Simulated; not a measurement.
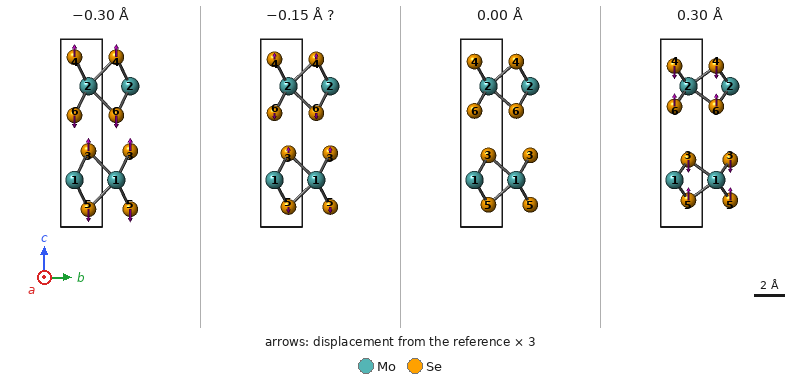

Energy scan for solid MoSe2 (P-3m1), in which a normal mode at the zone centre is frozen in with the cell fixed, the amplitude being the largest displacement of an atom. Style: ball-and-stick. Shown: the cell of the calculation, repeated 2 × 2 × 1 with one cell outlined, along the a axis. Purple arrows: displacements from the reference.

All numbers below come from DFT PBE+D3(BJ), scalar-relativistic, plane waves, PAW. Set-up: plane-wave cutoff 420 eV; k-point mesh 12 × 12 × 2; occupations gaussian; smearing width 0.05 eV; no spin polarisation. Energies (free energies at the smearing named) are counted from the relaxed crystal.

```
largest displacement (Å)  ΔE (eV/cell)
                 −0.3000          2.46
                 −0.2250          1.47
                 −0.1500             ?
                 −0.0750          0.18
                  0.0000          0.00
                  0.0750          0.21
                  0.1500          0.88
                  0.2250          2.11
                  0.2625          2.96
                  0.3000          3.97
```

Question: Estimate the missing energy from the other rows, and compare with the calculation.

Answer: A straight line between the two neighbours gives 0.82 eV/cell. A cubic through the four nearest rows (−0.3000, −0.2250, −0.0750, 0.0000) gives, with Lagrange weights, (−0.1667)(2.46) + (0.6667)(1.47) + (0.6667)(0.18) + (−0.1667)(0.00) = 0.69 eV/cell. The calculation gives 0.69 eV/cell, so the cubic is right to the digits shown and the straight line 0.13 eV/cell too high, as the curve bends upwards here.

The whole profile:

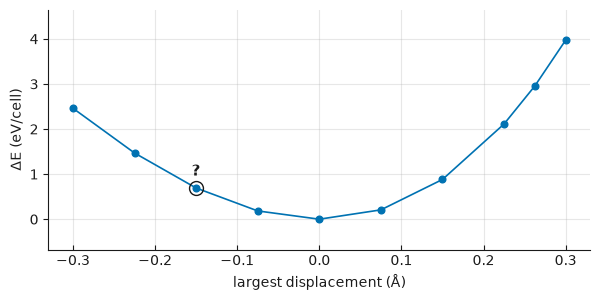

Wall times, where recorded: PBE+D3(BJ) single point (10 runs, 6 atoms), 7.3 to 11 s each; PBE+D3(BJ) phonon run, 2.5 min. They ran on 2 threads of Intel Xeon at 2.7 GHz. Launch command: `dft run input.yaml --threads 2 --pin off --max-ram 5120MiB --backend cpu --events-out ev --progress --plain --runs-dir out`. This isn't a like-for-like benchmark. The hosts were shared with other jobs. The program was a development build.
